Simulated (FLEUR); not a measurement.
**A series of single points on SnS**

System: SnS (4 atoms in the cell).
Method: Kohn-Sham DFT of a periodic cell, PBEsol, all-electron, no spin polarisation (FLEUR MaX-R8.1 (later development tree)).

The 7 runs differ only in the geometry, by an even scaling of the cell at fixed fractional positions. The structure derives from an entry of the Crystallography Open Database.

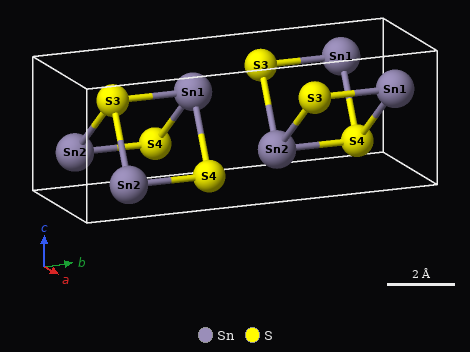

Figure 1. The structure of run 4 (ball-and-stick view of the cell 2 times as large as that of the calculation, set on its symmetry axes, seen slightly off an axis; atoms are numbered from 1 in the order of the input). An atom can appear more than once, as a periodic image.

### Input of run 4
```
<?xml version="1.0" encoding="UTF-8" standalone="no"?>
<fleurInput fleurInputVersion="0.39">
   <comment>
      SnS                                                                                                 
   </comment>
   <calculationSetup>
      <cutoffs Kmax="4.83" Gmax="15.0" GmaxXC="15.0" numbands="0"/>
      <scfLoop itmax="60" minDistance="0.00001" maxIterBroyd="15" imix="Anderson" alpha="0.05" precondParam="0.0" spinf="2.0" sdNocoIR="T"/>
      <coreElectrons ctail="T" frcor="F" kcrel="0" coretail_lmax="0"/>
      <xcFunctional name="PBEs" relativisticCorrections="F"/>
      <magnetism jspins="1"/>
      <soc l_soc="F" theta="0.0" phi="0.0" spav="F"/>
      <expertModes spex="0" secvar="F"/>
      <geometryOptimization l_f="F" forcealpha="1.0" forcemix="BFGS" epsdisp="0.00001" epsforce="0.00001"/>
      <ldaU l_linMix="F" mixParam="0.05" spinf="1.0"/>
   </calculationSetup>
   <cell>
      <bzIntegration valenceElectrons="56.0" mode="hist" fermiSmearingEnergy="0.00183747">
         <kPointListSelection listName="default-1"/>
         <!-- k-points included here -->
         <xi:include xmlns:xi="http://www.w3.org/2001/XInclude" href="kpts.xml"> </xi:include>
      </bzIntegration>
      <!-- symmetry operations included here -->
      <xi:include xmlns:xi="http://www.w3.org/2001/XInclude" href="sym.xml"> </xi:include>
      <bulkLattice scale="1.0">
         <bravaisMatrix>
            <row-1>    3.9192919824203996   -10.8470279552040001     0.0000000000000000</row-1>
            <row-2>    3.9192919824203996    10.8470279552040001     0.0000000000000000</row-2>
            <row-3>    0.0000000000000000     0.0000000000000000     7.8933860224541990</row-3>
         </bravaisMatrix>
      </bulkLattice>
   </cell>
   <atomSpecies>
      <species name="Tin (Sn)" element="Sn" atomicNumber="50">
         <mtSphere radius="2.43" gridPoints="829" logIncrement="0.016"/>
         <atomicCutoffs lmax="10" lnonsphr="10"/>
         <electronConfig flipSpins="F">
            <coreConfig>(1s1/2) (2s1/2) (2p1/2) (2p3/2) (3s1/2) (3p1/2) (3p3/2) (3d3/2) (3d5/2)</coreConfig>
            <valenceConfig>(4s1/2) (4p1/2) (4p3/2) (5s1/2) (4d3/2) (4d5/2) (5p1/2) (5p3/2)</valenceConfig>
            <stateOccupation state="(5p1/2)" spinUp="0.333333" spinDown="0.333333"/>
            <stateOccupation state="(5p3/2)" spinUp="0.666667" spinDown="0.666667"/>
         </electronConfig>
         <energyParameters s="5" p="5" d="4" f="4"/>
         <lo type="SCLO" l="0" n="4" eDeriv="0"/>
         <lo type="SCLO" l="1" n="4" eDeriv="0"/>
         <lo type="SCLO" l="1" n="4" eDeriv="1"/>
         <lo type="SCLO" l="2" n="4" eDeriv="2"/>
         <lo type="SCLO" l="3" n="4" eDeriv="2"/>
      </species>
      <species name="Sulfur (S)" element="S" atomicNumber="16">
         <mtSphere radius="2.03" gridPoints="691" logIncrement="0.017"/>
         <atomicCutoffs lmax="8" lnonsphr="8"/>
         <electronConfig flipSpins="F">
            <coreConfig>(1s1/2) (2s1/2) (2p1/2) (2p3/2)</coreConfig>
            <valenceConfig>(3s1/2) (3p1/2) (3p3/2)</valenceConfig>
            <stateOccupation state="(3p1/2)" spinUp="0.666667" spinDown="0.666667"/>
            <stateOccupation state="(3p3/2)" spinUp="1.333333" spinDown="1.333333"/>
         </electronConfig>
         <energyParameters s="3" p="3" d="3" f="4"/>
         <lo type="SCLO" l="0" n="3" eDeriv="2"/>
         <lo type="SCLO" l="1" n="3" eDeriv="2"/>
         <lo type="SCLO" l="2" n="3" eDeriv="2"/>
         <lo type="SCLO" l="3" n="4" eDeriv="2"/>
      </species>
   </atomSpecies>
   <atomGroups>
      <atomGroup species="Tin (Sn)">
         <relPos label="                   1">3.000/25.000 -3.000/25.000 -1.000/4.000</relPos>
         <relPos label="                   2">-3.000/25.000 3.000/25.000 1.000/4.000</relPos>
         <force calculate="T" relaxXYZ="TTT"/>
      </atomGroup>
      <atomGroup species="Sulfur (S)">
         <relPos label="                   3">.3490000000 -.3490000000 -1.000/4.000</relPos>
         <relPos label="                   4">-.3490000000 .3490000000 1.000/4.000</relPos>
         <force calculate="T" relaxXYZ="TTT"/>
      </atomGroup>
   </atomGroups>
   <output dos="F" band="F" slice="F">
      <checks vchk="F" cdinf="F"/>
      <bandDOS minEnergy="-.5*Htr" maxEnergy="0.5*Htr" sigma="0.015" storeEVData="T"/>
      <vacuumDOS vacdos="F" integ="F" star="F" nstars="0" locx1="0.0" locy1="0.0" locx2="0.0" locy2="0.0" nstm="0" tworkf="0.0"/>
      <unfoldingBand unfoldBand="F" supercellX="1" supercellY="1" supercellZ="1"/>
      <plotting iplot="0" polar="F">
         <plot TwoD="T" vec1="  1.0  0.0  0.0" vec2="  0.0  1.0  0.0" vec3="  0.0  0.0  1.0" zero="  0.0  0.0  0.0" file="plot"/>
      </plotting>
      <chargeDensitySlicing numkpt="0" minEigenval="0.0" maxEigenval="0.0" nnne="0" pallst="F"/>
      <specialOutput eonly="F"/>
      <moessbauerParams electricFieldGradient="T" isomerShift="T" coreHyperfine="T" valenceHyperfine="T"/>
      <magneticCircularDichroism mcd="F" energyLo="-10.0" energyUp="0.0"/>
   </output>
  <!-- We include the file relax.xml here to enable relaxations (see documentation) -->
  <xi:include xmlns:xi="http://www.w3.org/2001/XInclude" href="relax.xml"> <xi:fallback/> </xi:include>
</fleurInput>
```

Command:
```bash
inpgen -f crystal.txt -profile fastHighL; mpirun -n 4 fleur_MPI -pe_per_kpt 1
```

Run 3 has the same physical settings and fractional positions; its lattice vectors (Å) are:
```
   2.060080   -5.701475    0.000000
   2.060080    5.701475    0.000000
   0.000000    0.000000    4.148966
```

### Results, with one run withheld

| run | volume per atom (Å³) | free energy per atom, from the lowest run given (meV) | gap on the mesh (eV) |
| --- | --- | --- | --- |
| 1 | 23.371 | 0.00 | 0.56 |
| 2 | 23.869 | 5.00 | 0.65 |
| 3 | 24.366 | ? | ? |
| 4 | 24.863 | 25.40 | 0.79 |
| 5 | 25.360 | 40.05 | 0.85 |
| 6 | 25.858 | 57.25 | 0.90 |
| 7 | 26.355 | 76.71 | 0.94 |

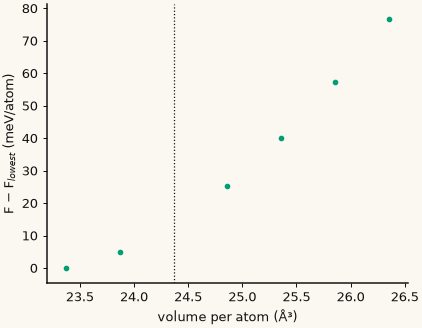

Figure 2. Free energy per atom of the runs given; the dotted line marks run 3.

Estimate the energy of run 3 from the others.

A cubic polynomial in V^(−2/3) (the Birch–Murnaghan form), fitted to the 6 runs given, misses them by at most 0.01 meV per atom. With x = V^(−2/3) − 0.11725 Å⁻², it reads F = 26.598 − 8674.6 x + 6.7145e+05 x² + 1.1203e+06 x³ (meV per atom). At run 3 it gives 13.60 meV per atom, and the run itself gives 13.60. The fit has no minimum inside this range. The gap on the mesh goes, without turning, from 0.56 eV in run 1 to 0.94 eV in run 7; run 3 has 0.72 eV. These are gaps of this functional on this mesh, which can miss the band edges; they aren't the measured gap.

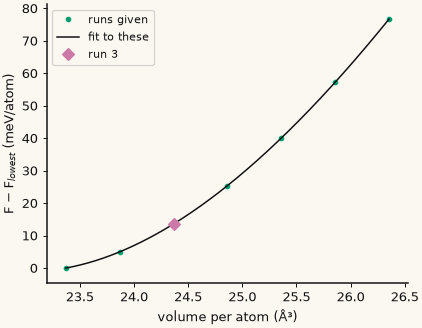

Figure 3. The fit and the withheld run.

### Output (run 3)
```
Welcome to FLEUR        (www.flapw.de)
      MaX-Release 8.1          (www.max-centre.eu)

 ========== k-point set info ==========
 Selected k-point list: default-1
 k-point list type: mesh
 7 x 7 x 7
 Number of k points: 64

 ------------Calculation Setup---------------------------
 Number of MPI-tasks      :            4
 Number of PE/node        :            4
 Number of OMP-threads    :            1
 Using exactly            1  PE per kpt
 Using exactly            1  PE per kpt
 Using exactly            1  PE per kpt
 k-points in parallel     :            4
 pe's per k-point         :            1
 No of k-point loops      :           16
 Using exactly            1  PE per kpt
 Eigenvalue solver        :       lapack
 Number of basis functions:         1410
 Approximate size of matrices (H+S) per k-point:         0.030 GB
 --------------------------------------------------------

 Iteration:     1   Distance:       6.84828351 me/bohr^3

 Iteration:     2   Distance:       6.03285166 me/bohr^3

 Iteration:     3   Distance:       2.86730773 me/bohr^3

 Iteration:     4   Distance:       1.85444488 me/bohr^3

 Iteration:     5   Distance:       0.80871999 me/bohr^3

 Iteration:     6   Distance:       0.28482390 me/bohr^3

 Iteration:     7   Distance:       0.23069709 me/bohr^3

 Iteration:     8   Distance:       0.06767185 me/bohr^3

 Iteration:     9   Distance:       0.01273658 me/bohr^3

 Iteration:    10   Distance:       0.01217216 me/bohr^3

 Iteration:    11   Distance:       0.00215792 me/bohr^3

 Iteration:    12   Distance:       0.00106980 me/bohr^3

 Iteration:    13   Distance:       0.00063226 me/bohr^3

 Iteration:    14   Distance:       0.00005735 me/bohr^3

 Iteration:    15   Distance:       0.00007555 me/bohr^3

 Iteration:    16   Distance:       0.00006459 me/bohr^3

 Iteration:    17   Distance:       0.00002594 me/bohr^3

 Iteration:    18   Distance:       0.00000836 me/bohr^3

 ********************************************************************
 Run finished successfully
 Stop message:
   all done
 ********************************************************************
```

Wall time of the runs with 4 atoms in the input: PBEsol single point, 5.2 min; PBEsol equation of state (6 runs), 4.5 to 6.2 min each. They ran on 4 MPI ranks of Arm Neoverse V1. The times give a sense of scale, and aren't a controlled comparison. The hosts were shared with other jobs, which can slow a run.
